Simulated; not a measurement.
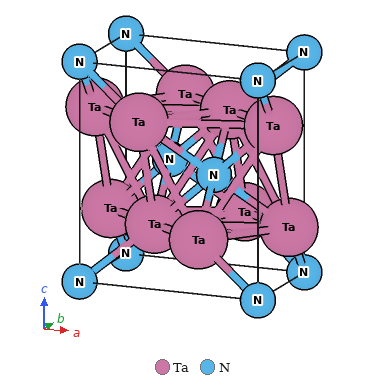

System: Ta₂N, space group P-31m (No. 162). The picture shows the conventional cell.

The given structure:
```
Ta N
1.0
     5.26410    0.00000    0.00000
    -2.63205    4.55884    0.00000
     0.00000    0.00000    4.91260
Ta N
6 3
Direct
  0.66680 0.66680 0.75279
  0.00000 0.33320 0.75279
  0.33320 0.00000 0.75279
  0.33320 0.33320 0.24721
  0.00000 0.66680 0.24721
  0.66680 0.00000 0.24721
  0.66667 0.33333 0.50000
  0.33333 0.66667 0.50000
  0.00000 0.00000 0.00000
```

One of the inputs:
```
crystal:
  lattice:
    - [5.2965720514, 0.0, 0.0]
    - [-2.6482860257, 4.5869659495, 0.0]
    - [0.0, 0.0, 4.9391825701]
  atoms:
    - { symbol: Ta, position: [0.66636167, 0.66636167, 0.75361826] }
    - { symbol: Ta, position: [0.0, 0.33363833, 0.75361826] }
    - { symbol: Ta, position: [0.33363833, 0.0, 0.75361826] }
    - { symbol: Ta, position: [0.33363833, 0.33363833, 0.24638174] }
    - { symbol: Ta, position: [0.0, 0.66636167, 0.24638174] }
    - { symbol: Ta, position: [0.66636167, 0.0, 0.24638174] }
    - { symbol: "N", position: [0.66666667, 0.33333333, 0.5] }
    - { symbol: "N", position: [0.33333333, 0.66666667, 0.5] }
    - { symbol: "N", position: [0.0, 0.0, 0.0] }
basis:
  ecutwfc: 420
kpoints:
  mp_grid: { grid: [12, 12, 8] }
hamiltonian:
  xc: pbesol
scf:
  occupations: { method: gaussian, width: 0.1 }
output:
  forces: true
  stress: true
  eigenvalues: true
relax:
  adjacent_minimum: "off"
  f_tol: 0.005
  max_steps: 80
  cell: { stress_tol: 0.05 }
```

Command:
```bash
dft run input.yaml --threads 2 --pin off --max-ram 5120MiB --backend cpu --events-out ev --progress --plain --runs-dir out
```

Computed with an electronic-structure code: third-order Birch-Murnaghan fit to density functional energies at scaled volumes of the given relaxed cell, shape and atoms relaxed at each volume; energies count from the fitted minimum; plane waves with PAW datasets, Γ-centred k mesh. Level: PBEsol, no spin polarisation.

- wave cutoff: 420 eV
- k mesh: 12×12×8
- occupations: Gaussian
- smearing width: 0.1 eV

What does the calculation give for the energy above the minimum and pressure against volume? The volume takes the values 11.527, 11.920, 12.313, 12.706, 13.099, 13.492, 13.885, 14.409 Å³/atom.

A third-order Birch–Murnaghan fit gives V0 = 13.10 Å³/atom, B0 = 303 GPa and B′ = 4.2. The energy above the minimum is 222.3 meV/atom at volume 11.527 Å³/atom and 105.2 meV/atom at 14.409 Å³/atom; the lowest computed point is at volume 13.099 Å³/atom (0.0 meV/atom), in a single well. The pressure falls from 50.72 GPa at volume 11.527 Å³/atom to −23.57 GPa at 14.409 Å³/atom, and changes sign near 13.10 Å³/atom. The solid is metallic at every point.

| volume (Å³/atom) | energy above the minimum (meV/atom) | pressure (GPa) |
| --- | --- | --- |
| 11.527 | 222.3 | 50.72 |
| 11.920 | 117.9 | 34.87 |
| 12.313 | 49.4 | 21.35 |
| 12.706 | 11.6 | 9.81 |
| 13.099 | 0.0 | −0.05 |
| 13.492 | 10.7 | −8.46 |
| 13.885 | 40.5 | −15.63 |
| 14.409 | 105.2 | −23.57 |

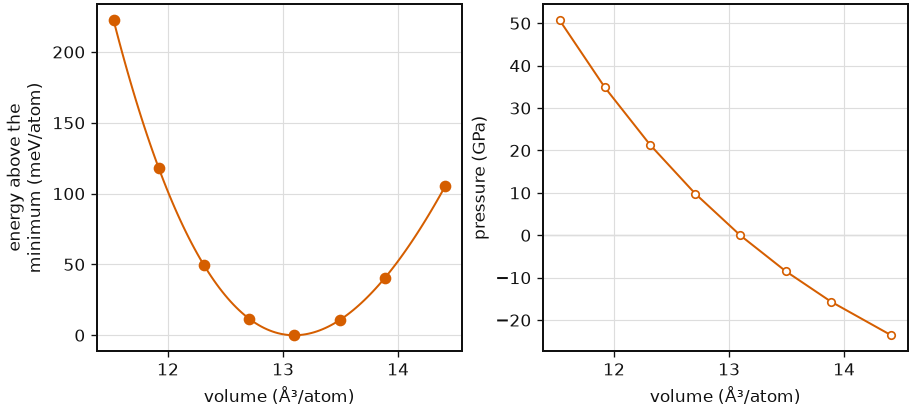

Caveats: no spin polarisation, a magnetic state may lie lower.

Wall times with 9 atoms in the input, where recorded: PBEsol fixed-volume relaxation (7 runs), 1.9 to 2.4 min each on 2 threads of Arm Neoverse V1; PBEsol cell relaxation, 2.4 min on 2 threads of AMD EPYC 7R32 (Zen 2). Each time covers all that its run computed. The hosts were shared, and the program was a development build.
